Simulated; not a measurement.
# Eu₂TiO₄: what the fields show

Input

```
crystal:
  lattice:
    - [-1.9389383545, 1.9389383545, 6.2365487948]
    - [1.9389383545, -1.9389383545, 6.2365487948]
    - [1.9389383545, 1.9389383545, -6.2365487948]
  atoms:
    - { symbol: Eu, position: [0.3536472314, 0.3536472314, 0.0], spin: 7.37 }
    - { symbol: Eu, position: [0.6463527686, 0.6463527686, 0.0], spin: 7.37 }
    - { symbol: O, position: [0.1595517482, 0.1595517482, 0.0] }
    - { symbol: O, position: [0.8404482518, 0.8404482518, 0.0] }
    - { symbol: O, position: [0.5, 0.0, 0.5] }
    - { symbol: O, position: [0.0, 0.5, 0.5] }
    - { symbol: Ti, position: [0.0, 0.0, 0.0] }
basis:
  ecutwfc: 420
kpoints:
  mp_grid: { grid: [10, 10, 10] }
hamiltonian:
  xc: pbesol
  hubbard:
    sites:
      - { species: Eu, l: f, u_eff: 7.0 }
      - { species: Ti, l: d, u_eff: 4.0 }
scf:
  occupations: { method: gaussian, width: 0.02 }
  lower_state_search: "off"
output:
  forces: true
  stress: true
  eigenvalues: true
  populations: true
  hubbard: { sites: [{ species: Eu, l: f }] }
  write_density: true
  write_potential: true
  elf: true
  volumetric_format: npy
magnetization:
  spin_polarized: true
relax:
  adjacent_minimum: "off"
  f_tol: 0.005
  max_steps: 80
  cell: { stress_tol: 0.05 }
```

Command:

```sh
dft run input.yaml --threads 8 --pin off --max-ram 14336MiB --backend cpu --events-out ev --progress --plain --runs-dir out
```

Below, planes, directions and counts refer to the conventional cell (a = 3.88 Å, b = 3.88 Å, c = 12.46 Å, α = 90.00°, β = 90.00°, γ = 90.00°).

The fields are those of the run's last geometry, not of the input's.

Space group I4/mmm; a structure from a database of computed crystals, not necessarily the ambient phase; Hubbard U of 7 eV on Eu f and 4 eV on Ti d only; spin-polarised.

Computed with an electronic-structure code, DFT PBEsol+U, scalar-relativistic, plane waves, PAW.

Core electrons are frozen (PAW), and the valence fields are smoothed inside the atomic spheres.

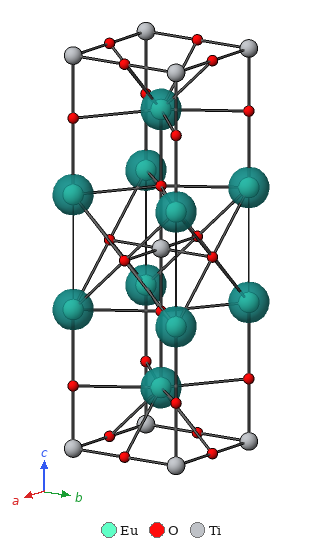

Figure 1. Isosurface of the magnetisation density (up minus down) at +1.5 e/Å³ (teal), seen at an oblique angle. Sticks mark near contacts.

> Which atoms carry the moments, and with what signs?

The spin density sits on Eu: +6.7 μB (×4) in one cell of 14 atoms, with smaller moments on other sites: O (up to −0.05 μB): parallel moments (a ferromagnetic arrangement) in this solution. The cell of the calculation (7 atoms) carries 14.0 μB of net spin moment.

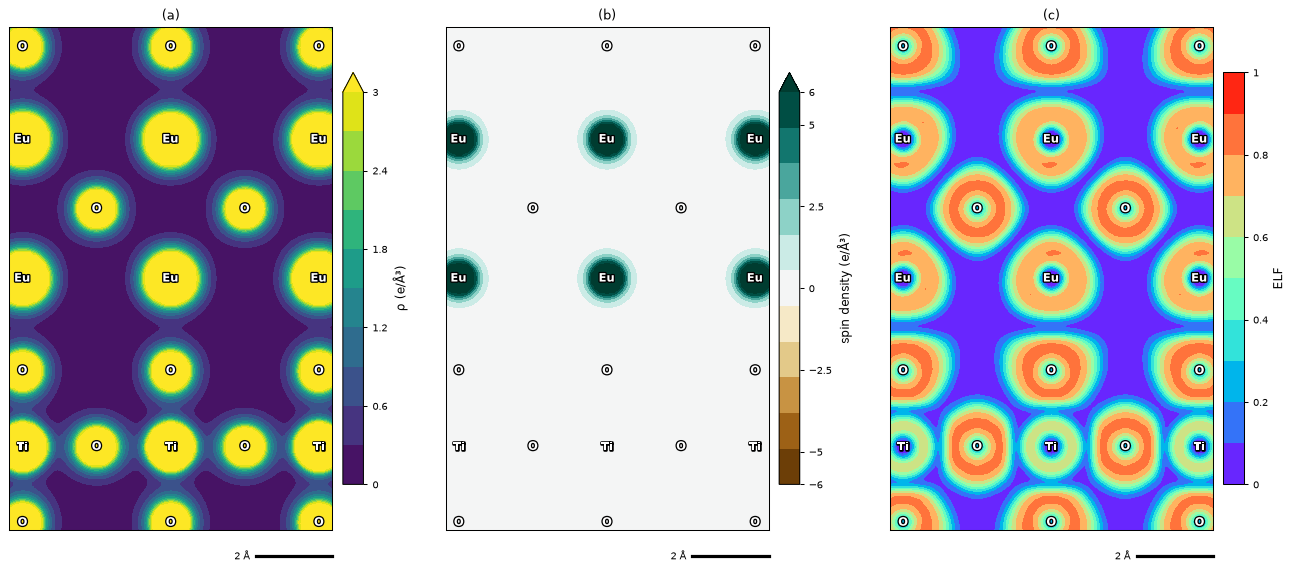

Figure 2. (a) valence electron density; (b) spin density; (c) electron localisation function on the (100) plane of the conventional cell.

> Interpret the plot.

- The plane passes through Eu, O and Ti nuclei.
- Ti–O (1.94 Å): ρ at the midpoint is about 0.73 e/Å³; the ELF peaks at about 0.85 in the valence shell of O, 0.6 Å from its nucleus, and is about 0.20 at the midpoint; no shared electron pair shows on this line.
- Eu–O (2.42 Å): ρ is about 0.37 e/Å³ halfway; the ELF peaks at about 0.85 in the valence shell of O, 0.6 Å from its nucleus, and drops to about 0.10 between the two atoms; no localised pair shows between them.
- Ti–O (1.99 Å): the density is about 0.68 e/Å³ at the midpoint; the ELF peaks at about 0.85 in the valence shell of O, 0.6 Å from its nucleus, and is about 0.25 at the midpoint (no localised pair shows between them).
- Eu–O (2.66 Å): ρ is about 0.22 e/Å³ halfway; the ELF is about 0.10 at the midpoint (no localised pair shows between them).
- Between the atoms the lowest density in this plane is 0.03 e/Å³.
- The features right at Eu and Ti lie inside the PAW spheres, where the map follows smoothed inner orbitals and isn't to be read closely.

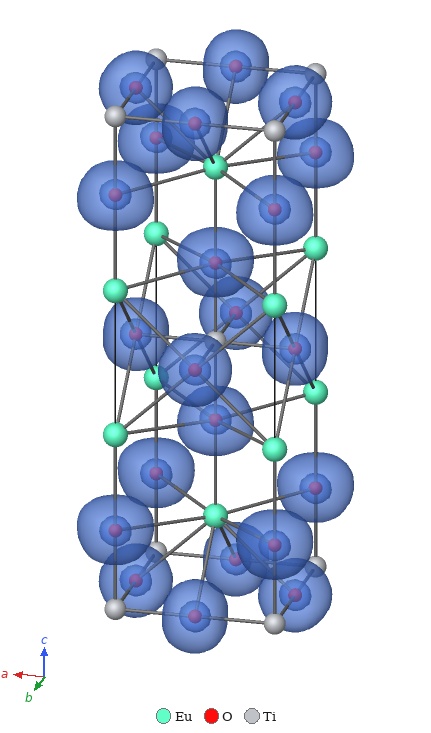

Figure 3. Isosurface of the electron localisation function at 0.7 (blue), seen at an oblique angle. Only the valence region is drawn (cores and ρ < 0.01 e/Å³ removed). Sticks mark near contacts.

> Where are the electrons localised?

The ELF exceeds this value in eight regions wrapped around O (the valence shell of each), counted in one cell of 14 atoms. Any copies at cell faces, edges or corners count once.

> Metal or insulator at this level of theory?

It is gapped, with a Kohn–Sham gap of 1.1 eV on the k-point mesh (the band edges may lie off the mesh, which would make the gap smaller).

Cost: the PBEsol+U cell relaxation behind this (7 atoms in its input) took 87 s (wall time) on 8 threads of Arm Neoverse V1, with a peak memory of 1.5 GiB. The host was shared, so the time is rough. The program was a development build.
